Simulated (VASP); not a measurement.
# BN: single-point calculation

The run: single-point calculation of BN (slab, 2 atoms in the cell). Method and program: Kohn-Sham DFT of a periodic cell, PBE, VASP PAW PBE potentials, recommended, no spin polarisation (VASP 6.6.1).

The structure derives from an entry of the Crystallography Open Database. It belongs to a series of runs on one base structure; here: grid = ENCUT=460 k=13x13x1 vacuum=10 LDIPOL=True ISMEAR=0 SIGMA=0.05 EDIFF=1e-07.

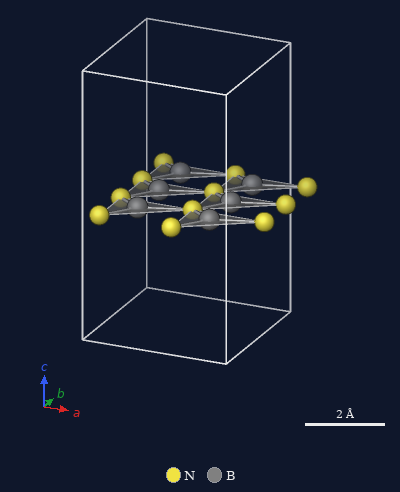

**Figure 1.** The input geometry (polyhedral view of the 2 × 3 repeat of the cell, with the vacuum cut short, seen slightly off an axis; polyhedra are completed across the faces of the cell).

**Summary**

- outcome: converged
- electrons treated: 8
- free energy: −17.5980 eV
- Fermi energy: −2.872 eV
- gap on the k-point mesh: 4.66 eV
- largest force (length of the vector): under 0.001 eV/Å
- hardware: 1 thread of Intel Xeon (Granite Rapids), 160 GiB of memory available, shared host
- wall time: 8.1 s
- peak memory: 0.15 GiB

**Notes**

Settings chosen away from the usual ones: grid = ENCUT=460 k=13x13x1 vacuum=10 LDIPOL=True ISMEAR=0 SIGMA=0.05 EDIFF=1e-07. The settings depart from the standard set-up of this series, which can bear on the numbers.

**INCAR**
```
SYSTEM = BN
ALGO     = Normal         ! electronic algorithm
DIPOL    = 0.5 0.5 0.500
EDIFF    = 1E-7           ! SCF threshold, eV
ENCUT    = 460            ! plane-wave cutoff, eV
GGA      = PE             ! functional
IDIPOL   = 3            
ISIF     = 2              ! what is computed and relaxed
ISMEAR   = 0              ! smearing method
LASPH    = .TRUE.         ! aspherical terms in the spheres
LCHARG   = .FALSE.        ! write CHGCAR
LDIPOL   = .TRUE.       
LREAL    = .FALSE.        ! projectors in reciprocal space
LVACPOTAV= .TRUE.       
LVHAR    = .TRUE.       
LWAVE    = .FALSE.        ! write WAVECAR
NBANDS   = 14             ! bands
NELM     = 120            ! most SCF steps
PREC     = Accurate       ! precision mode
SIGMA    = 0.05           ! smearing width, eV
```

**KPOINTS**
```
k-points
0
G
  13 13 1
  0 0 0
```

**POSCAR**
```
BN
1.0
    2.4982400000      0.0000000000      0.0000000000
   -1.2491200000      2.1635393000      0.0000000000
    0.0000000000      0.0000000000     10.0000000000
N B
1 1
Direct
    0.3333333333      0.6666666667      0.5000000000
    0.6666666667      0.3333333333      0.5000000000
```

Launched with:
```bash
cat potpaw_PBE.64/N/POTCAR potpaw_PBE.64/B/POTCAR > POTCAR
mpirun -np 1 vasp_std > vasp.out
```

**OSZICAR**
```
N       E                     dE             d eps       ncg     rms          rms(c)
DAV:   1     0.315057625614E+02    0.31506E+02   -0.33555E+03   596   0.402E+02
DAV:   2    -0.174018395099E+02   -0.48908E+02   -0.47411E+02   790   0.121E+02
DAV:   3    -0.195457188838E+02   -0.21439E+01   -0.21377E+01   748   0.267E+01
DAV:   4    -0.195634951874E+02   -0.17776E-01   -0.17776E-01   678   0.288E+00
DAV:   5    -0.195637486879E+02   -0.25350E-03   -0.25350E-03   692   0.265E-01    0.807E+00
DAV:   6    -0.178927685691E+02    0.16710E+01   -0.47312E+00   724   0.976E+00    0.369E+00
DAV:   7    -0.176982901771E+02    0.19448E+00   -0.30593E-01   744   0.306E+00    0.228E+00
DAV:   8    -0.176067429796E+02    0.91547E-01   -0.16861E-01   756   0.198E+00    0.348E-01
DAV:   9    -0.176031441815E+02    0.35988E-02   -0.81446E-03   648   0.481E-01    0.179E-01
DAV:  10    -0.175963569888E+02    0.67872E-02   -0.27066E-03   732   0.241E-01    0.908E-02
DAV:  11    -0.175956132860E+02    0.74370E-03   -0.29951E-03   642   0.263E-01    0.117E-01
DAV:  12    -0.175958223205E+02   -0.20903E-03   -0.10229E-03   708   0.153E-01    0.331E-02
DAV:  13    -0.175977591123E+02   -0.19368E-02   -0.32720E-04   648   0.681E-02    0.802E-03
DAV:  14    -0.175979511751E+02   -0.19206E-03   -0.19538E-05   618   0.138E-02    0.699E-03
DAV:  15    -0.175980299099E+02   -0.78735E-04   -0.92341E-06   636   0.105E-02    0.119E-03
DAV:  16    -0.175980319034E+02   -0.19935E-05   -0.12209E-07   728   0.218E-03    0.989E-04
DAV:  17    -0.175980323685E+02   -0.46511E-06   -0.32143E-08   642   0.827E-04    0.102E-04
DAV:  18    -0.175980323767E+02   -0.82198E-08   -0.87425E-10   764   0.196E-04
   1 F= -.17598032E+02 E0= -.17598032E+02  d E =-.227521E-22
```

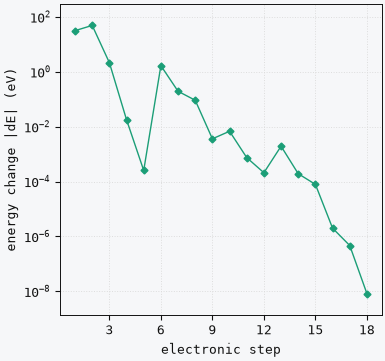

**Figure 2.** Convergence of the self-consistent field: energy change |dE| against the electronic step. It takes 18 electronic steps. The density is held fixed in the first few steps, and dE rises again when its update begins.

**Parts of OUTCAR**
```
SYSTEM = BN
   EDIFF = 1E-7
   ENCUT = 460
   GGA = PE
   ISIF = 2
   ISMEAR = 0
   LASPH = .TRUE.
   LREAL = .FALSE.
   NELM = 120
   PREC = Accurate

 Found     21 irreducible k-points:

 Following reciprocal coordinates:
            Coordinates               Weight
  0.000000  0.000000  0.000000      1.000000
  0.076923  0.000000  0.000000      6.000000
  0.153846  0.000000  0.000000      6.000000
  0.230769 -0.000000  0.000000      6.000000
  0.307692  0.000000  0.000000      6.000000
  0.384615  0.000000  0.000000      6.000000
   k-points           NKPTS =     21   k-points in BZ     NKDIM =     21   number of bands    NBANDS=     14
   number of dos      NEDOS =    301   number of ions     NIONS =      2
   total plane-waves  NPLWV =  22680
   dimension x,y,z NGX =    18 NGY =   18 NGZ =   70
   dimension x,y,z NGXF=    36 NGYF=   36 NGZF=  140
   ions per type =               1   1
   NGX,Y,Z   is equivalent  to a cutoff of  11.98, 11.98, 11.64 a.u.
   NGXF,Y,Z  is equivalent  to a cutoff of  23.96, 23.96, 23.27 a.u.
 SYSTEM =  BN
   PREC   = accura    normal or accurate (medium, high low for compatibility)
   ISTART =      0    job   : 0-new  1-cont  2-samecut
   ICHARG =      2    charge: 1-file 2-atom 10-const
   ISPIN  =      1    spin polarized calculation?
   LNONCOLLINEAR =      F non collinear calculations
   LSORBIT =      F    spin-orbit coupling
   LASPH  =      T    aspherical Exc in radial PAW
   ENCUT  =  460.0 eV  33.81 Ry    5.81 a.u.   4.37  4.37 17.49*2*pi/ulx,y,z
   NELM   =    120;   NELMIN=  2; NELMDL= -5     # of ELM steps
   EDIFF  = 0.1E-06   stopping-criterion for ELM
   LREAL  =      F    real-space projection
   EDIFFG = 0.1E-05   stopping-criterion for IOM
   NSW    =      0    number of steps for IOM
   IBRION =     -1    ionic relax: 0-MD 1-quasi-New 2-CG
   NFREE  =      0    steps in history (QN), initial steepest desc. (CG)
   ISIF   =      2    stress and relaxation
   ISYM   =      2    0-nonsym 1-usesym 2-fastsym
   POTIM  = 0.5000    time-step for ionic-motion
   TEBEG  =    0.0;   TEEND  =   0.0 temperature during run
   PSTRESS=    0.0 pullay stress
   NELECT =       8.0000    total number of electrons
   NUPDOWN=      -1.0000    fix difference up-down
   EMIN   =  10.00;   EMAX   =-10.00  energy-range for DOS
   EFERMI =   0.00;   METHOD = LEGACY
   ISMEAR =     0;   SIGMA  =   0.05  broadening in eV -4-tet -1-fermi 0-gaus
   EFERMI_NEDOS =   21; number of points for ismear=-14 and -15
   IALGO  =     38    algorithm
   IMIX   =      4    mixing-type and parameters
     AMIX     =   0.40;   BMIX     =  1.00
     AMIX_MAG =   1.60;   BMIX_MAG =  1.00
  volume/ion in A,a.u.               =      27.03       182.38
  Fermi-wavevector in a.u.,A,eV,Ry     =   0.865975  1.636455 10.203173  0.749912
  Thomas-Fermi vector in A             =   1.984296
   LORBIT       =      0    0 simple, 1 ext, 2 COOP (PROOUT), +10 PAW based schemes
   GGA     = PE    functional components
   LHFCALC =     F    Hartree Fock is set to
   AEXX    =    0.0000 exact exchange contribution
   IVDW    =     0    specifies the selected vdW correction
   LEPSILON=     F    determine dielectric tensor
   LRPA    =     F    only Hartree local field effects (RPA)
 non-spin polarized calculation
 Gauss-broadening in eV      SIGMA  =   0.05
  energy-cutoff  :      460.00
  volume of cell :       54.05
 maximum number of plane-waves:      1241
 NGX is ok and might be reduce to    18
   NGX =  9   NGY =  9   NGZ = 35

 dipolmoment           0.000000      0.000000     -0.000000 electrons x Angstroem

 number of electron       7.9999997 magnetization

 dipolmoment           0.000000      0.000000      0.000000 electrons x Angstroem

 Free energy of the ion-electron system (eV)
  ---------------------------------------------------
  ext. energy  EPLUGINS =         0.00000000
  ---------------------------------------------------
  free energy    TOTEN  =       -17.59803238 eV

  energy without entropy =      -17.59803238  energy(sigma->0) =      -17.59803238

 E-fermi :  -2.8717     XC(G=0):  -4.1663     alpha+bet : -3.6609

 val. band max:       -3.2079208900   @ k =   0.3077   0.3077   0.0000
 cond. band min:       1.4533630501   @ k =   0.0000   0.0000   0.0000
 fundamental gap:      4.6612839401
 Fermi energy:        -2.8716503639

 k-point     1 :       0.0000    0.0000    0.0000
  band No.  band energies     occupation
      1     -20.8115      2.00000
      2      -8.3840      2.00000
      3      -4.4309      2.00000
      4      -4.4309      2.00000
      5       1.4534      0.00000
      6       3.0982      0.00000
      7       4.1673      0.00000
      8       8.2043      0.00000
      9       8.5517      0.00000
     10       8.5517      0.00000
     11       9.2495      0.00000
     12      11.3308      0.00000
     13      12.7539      0.00000
     14      18.7624      0.00000

 k-point     2 :       0.0769    0.0000    0.0000
  band No.  band energies     occupation
      1     -20.6969      2.00000
      2      -8.2300      2.00000
      3      -4.9125      2.00000
      4      -4.6544      2.00000
      5       1.6496      0.00000
      6       3.2690      0.00000
      7       4.3638      0.00000
      8       8.1846      0.00000
      9       8.4475      0.00000
     10       9.0626      0.00000
     11       9.5703      0.00000
     12      11.1445      0.00000
     13      13.0311      0.00000
     14      18.7966      0.00000

 k-point     3 :       0.1538    0.0000    0.0000
  band No.  band energies     occupation
      1     -20.3587      2.00000
      2      -7.7740      2.00000
      3      -6.1542      2.00000
      4      -5.2142      2.00000
      5       2.2203      0.00000
      6       3.7650      0.00000
      7       4.9270      0.00000
      8       7.8879      0.00000
      9       8.2277      0.00000
     10      10.3976      0.00000
     11      10.4674      0.00000
     12      10.9043      0.00000
     13      13.7690      0.00000
     14      18.7917      0.00000

 k-point     4 :       0.2308   -0.0000    0.0000
  band No.  band energies     occupation
      1     -19.8154      2.00000
      2      -7.7764      2.00000
      3      -7.0369      2.00000
      4      -5.8931      2.00000
      5       3.1421      0.00000
      6       4.4668      0.00000
      7       5.8013      0.00000
      8       6.9982      0.00000
      9       8.0335      0.00000
     10      11.2100      0.00000
     11      11.5319      0.00000
     12      12.4926      0.00000
     13      14.7288      0.00000
     14      18.1400      0.00000

 k-point     5 :       0.3077    0.0000    0.0000
  band No.  band energies     occupation
      1     -19.1119      2.00000
      2      -9.4611      2.00000
      3      -6.5148      2.00000
      4      -6.0685      2.00000
      5       4.3897      0.00000
      6       4.4054      0.00000
      7       6.6814      0.00000
      8       6.7998      0.00000
      9       8.1252      0.00000
     10      12.0499      0.00000
     11      12.7863      0.00000
     12      14.8333      0.00000
     13      15.2985      0.00000
     14      16.6098      0.00000

 k-point     6 :       0.3846    0.0000    0.0000
  band No.  band energies     occupation
      1     -18.3541      2.00000
      2     -10.9413      2.00000
      3      -6.9739      2.00000
      4      -4.9929      2.00000
      5       3.0309      0.00000
      6       5.8327      0.00000
      7       7.3765      0.00000
      8       7.9525      0.00000
      9       9.1895      0.00000
     10      12.9008      0.00000
     11      12.9458      0.00000
     12      14.7712      0.00000
     13      14.8638      0.00000
     14      16.0647      0.00000

 [... further k-points ...]

------------------------ aborting loop because EDIFF is reached ----------------------------------------

  FORCE on cell =-STRESS in cart. coord.  units (eV):
  Direction    XX          YY          ZZ          XY          YZ          ZX
  --------------------------------------------------------------------------------------
  -------------------------------------------------------------------------------------
  Total        0.6318573      0.6318573     -0.1088248      0.0000000     -0.0000000      0.0000000
  in kB       18.7296928     18.7296928     -3.2258146      0.0000000     -0.0000000      0.0000000
  external PRESSURE =      11.4111903 kB  Pullay stress =       0.0000000 kB

 VOLUME and BASIS-vectors are now :
 -----------------------------------------------------------------------------
  energy-cutoff  :      460.00
  volume of cell :       54.05
      direct lattice vectors                 reciprocal lattice vectors
     2.498240000  0.000000000  0.000000000     0.400281798  0.231102805  0.000000000
    -1.249120000  2.163539300  0.000000000     0.000000000  0.462205609  0.000000000
     0.000000000  0.000000000 10.000000000     0.000000000  0.000000000  0.100000000

 POSITION                                       TOTAL-FORCE (eV/Angst)
 -----------------------------------------------------------------------------------
     -0.00000      1.44236      5.00000         0.000000     -0.000000      0.000000
      1.24912      0.72118      5.00000        -0.000000      0.000000      0.000000
 -----------------------------------------------------------------------------------
    total drift:                                0.000002     -0.000001     -0.000000

  FREE ENERGIE OF THE ION-ELECTRON SYSTEM (eV)
  ---------------------------------------------------
  free  energy   TOTEN  =       -17.5980323767 eV

  energy  without entropy=      -17.5980323767  energy(sigma->0) =      -17.59803238

 vacuum level on the upper side and lower side of the slab         2.697         2.697
```

**CONTCAR**
```
BN
   1.00000000000000
     2.4982400000000000    0.0000000000000000    0.0000000000000000
    -1.2491200000000000    2.1635393000000001    0.0000000000000000
     0.0000000000000000    0.0000000000000000   10.0000000000000000
  N               B
     1     1
Direct
     0.3333333332999970    0.6666666667000030    0.5000000000000000
     0.6666666667000030    0.3333333332999970    0.5000000000000000

  0.00000000E+00  0.00000000E+00  0.00000000E+00
  0.00000000E+00  0.00000000E+00  0.00000000E+00
```
